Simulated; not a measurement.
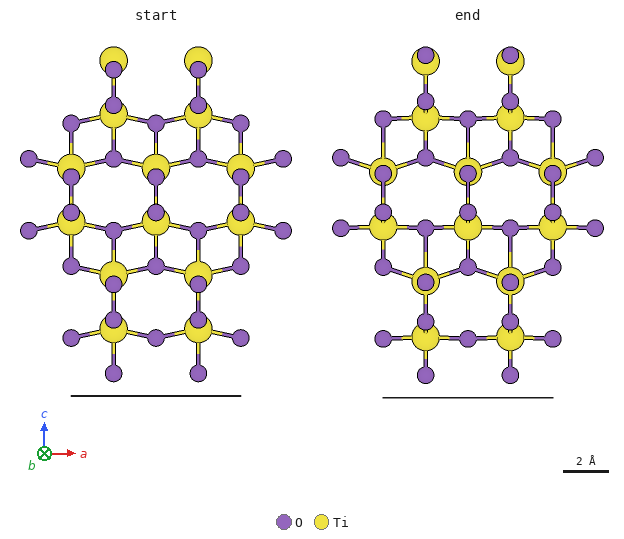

The structure of a slab of composition TiO2 (cut from the I4_1/amd phase) before (left) and after (right) a relaxation, at one scale.

The picture is a ball-and-stick view of the 2 × 1 repeat of the cell, outlined in the plane, without the vacuum (origin shifted), seen along the b axis.

Case: (0 0 1) slab, atoms relaxed. The slab is the (0 0 1) face of TiO2.

The calculation used DFT PBEsol, scalar-relativistic, plane waves, PAW.

Input file:
```yaml
crystal:
  lattice:
    - [3.7706690536, 0.0, 0.0]
    - [0.0, 3.7706690536, 0.0]
    - [0.0, 0.0, 28.9149260276]
  atoms:
    - { symbol: O, position: [0.5, 0.0, 0.2593816077] }
    - { symbol: O, position: [0.0, 0.0, 0.3139357887] }
    - { symbol: Ti, position: [0.5, 0.0, 0.3279277613] }
    - { symbol: O, position: [0.5, 0.5, 0.3419197339] }
    - { symbol: O, position: [0.5, 0.0, 0.3964739149] }
    - { symbol: Ti, position: [0.5, 0.5, 0.4104658875] }
    - { symbol: O, position: [0.0, 0.5, 0.4244578601] }
    - { symbol: O, position: [0.5, 0.5, 0.4790120411] }
    - { symbol: Ti, position: [0.0, 0.5, 0.4930040137] }
    - { symbol: O, position: [0.0, 0.0, 0.5069959863] }
    - { symbol: O, position: [0.0, 0.5, 0.5615501673] }
    - { symbol: Ti, position: [0.0, 0.0, 0.5755421399] }
    - { symbol: O, position: [0.5, 0.0, 0.5895341125] }
    - { symbol: O, position: [0.0, 0.0, 0.6440882935] }
    - { symbol: Ti, position: [0.5, 0.0, 0.6580802661] }
    - { symbol: O, position: [0.5, 0.5, 0.6720722387] }
    - { symbol: O, position: [0.5, 0.0, 0.7266264197] }
    - { symbol: Ti, position: [0.5, 0.5, 0.7406183923] }
basis:
  ecutwfc: 420
kpoints:
  mp_grid: { grid: [7, 7, 1] }
hamiltonian:
  xc: pbesol
scf:
  occupations: { method: gaussian, width: 0.05 }
output:
  forces: true
  eigenvalues: true
  write_density: true
  write_potential: true
  elf: true
  volumetric_format: npy
relax:
  adjacent_minimum: "off"
  f_tol: 0.02
  max_steps: 60
efield:
  axis: 3
  dipole_correction: true
  ramp_width: 0.04
```

Run as
```bash
dft run input.yaml --threads 2 --pin off --max-ram 5120MiB --backend cpu --events-out ev --progress --plain --runs-dir out
```

Q: Summarise the run.

A: The energy falls by 1.746 eV per cell of the calculation in 11 geometry steps. Largest force component: 3.2 eV/Å at the start, 0.0046 eV/Å at the end. O17 moves most relative to the structure's centre: 0.65 Å along the normal (+c). Largest moves by element: O 0.65 Å, Ti 0.36 Å. The cell stays as it was. Among the contacts that change: Ti15–O17 1.982 → 2.762 Å, Ti3–O5 1.982 → 2.425 Å, Ti6–O8 1.982 → 2.355 Å, Ti9–O11 1.982 → 2.347 Å. Near contacts open, among them: Ti15–O17 (1.98 → 2.76 Å). Among the angles between lasting bonds that change: Ti6–O5–Ti6 155.8° → 176.5°, O5–Ti6–O5 155.8° → 176.5°, O16–Ti18–O17 77.9° → 98.3°.

A run of the PBEsol relaxation behind this (18 atoms in its input) took 14 min (wall time) on 2 threads of Arm Neoverse V1, with a peak memory of 1 GiB. The host was shared with other jobs. The program was a development build.
